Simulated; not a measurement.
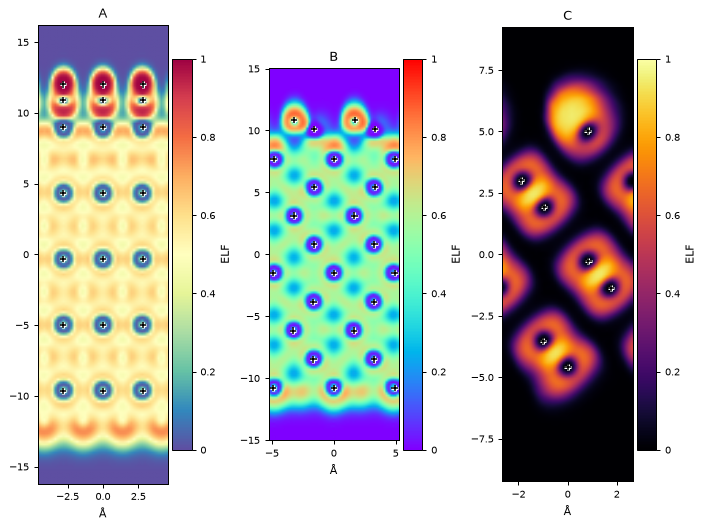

The ELF of 3 systems, each on a plane through atoms (crosses mark nuclei in the plane).

Method: DFT PBEsol, scalar-relativistic, plane waves, PAW.

System 1: C (slab), the (100) plane of the calculation cell, a cut from vacuum to vacuum. 

```cif
data_structure
_symmetry_space_group_name_H-M 'P 1'
_symmetry_Int_Tables_number 1
_cell_length_a 2.4589
_cell_length_b 4.6029
_cell_length_c 25.6257
_cell_angle_alpha 90.000
_cell_angle_beta 90.000
_cell_angle_gamma 90.102
_cell_volume 290.03
loop_
_atom_site_label
_atom_site_type_symbol
_atom_site_fract_x
_atom_site_fract_y
_atom_site_fract_z
_atom_site_occupancy
C1 C 0.74938 0.81881 0.30344 1
C2 C 0.24906 0.72525 0.32062 1
C3 C 0.24834 0.50773 0.36261 1
C4 C 0.74800 0.40660 0.38277 1
C5 C 0.74733 0.20394 0.42513 1
C6 C 0.24700 0.10557 0.44626 1
C7 C 0.24635 0.90907 0.48932 1
C8 C 0.74603 0.81182 0.51069 1
C9 C 0.74538 0.61531 0.55374 1
C10 C 0.24505 0.51693 0.57487 1
C11 C 0.24438 0.31423 0.61723 1
C12 C 0.74404 0.21308 0.63739 1
C13 C 0.74332 0.99554 0.67937 1
C14 C 0.24300 0.90197 0.69655 1
```

System 2: Al10O (slab), the (110) plane of the calculation cell, a cut from vacuum to vacuum. 

```xyz
11
Lattice="2.8363 0.0000 0.0000 -1.4181 2.4563 0.0000 0.0000 0.0000 39.9748" Properties=species:S:1:pos:R:3 pbc="T T T"
Al    0.0000    1.6375    8.4998
Al    0.0000    0.0000   10.8304
Al    1.4182    0.8188   13.1609
Al    0.0000    0.0000   15.4914
Al    0.0000    1.6375   17.8220
Al    1.4182    2.4327   20.1169
Al    1.4181    0.7602   22.4483
Al    1.4181    2.3776   24.7540
Al    0.0000    1.5415   27.0374
Al    1.4181    2.3431   29.4079
O     1.4181    0.7072   30.1362
```

System 3: Al10HC (slab), the (100) plane of the calculation cell, a cut from vacuum to vacuum. Computed without spin polarisation.

```
Al C H
1.0
     2.83628    0.00000    0.00000
    -1.41814    2.45629    0.00000
     0.00000    0.00000   41.07484
Al C H
10 1 1
Direct
  0.33333 0.66667 0.20694
  0.00000 0.00000 0.26368
  0.66667 0.33333 0.32042
  0.00000 0.00000 0.37716
  0.33333 0.66667 0.43389
  0.00000 0.00000 0.49072
  0.66667 0.33333 0.54803
  0.00000 0.00000 0.60498
  0.33333 0.66667 0.66193
  0.00000 0.00000 0.71818
  0.00000 0.00000 0.76448
  0.00000 0.00000 0.79120
```

Which map belongs to which system?

Panel A is system 3, Al10HC: the plane holds Al, C and H. C–H (1.10 Å): the ELF is about 1 at the midpoint; an ordinary covalent bond to hydrogen. Panel B is system 2, Al10O: the plane holds Al and O. Al–O (1.79 Å): the ELF peaks at about 0.85 in the valence shell of O, 0.7 Å from its nucleus, and is about 0.80 at the midpoint. Panel C is system 1, C: the plane holds C. C–C (1.43 Å): the ELF peaks at about 0.95 between the atoms.

Time and hardware: 3 timed runs behind this (PBEsol relaxation; inputs of 11 to 14 atoms) took 3.1 to 17 min of wall time each, on one thread of Arm Neoverse N1. Launch command: `dft run input.yaml --threads 1 --pin off --max-ram 2560MiB --backend cpu --events-out ev --progress --plain --runs-dir out`. The hosts were shared, so the times are rough. The program was a development build.
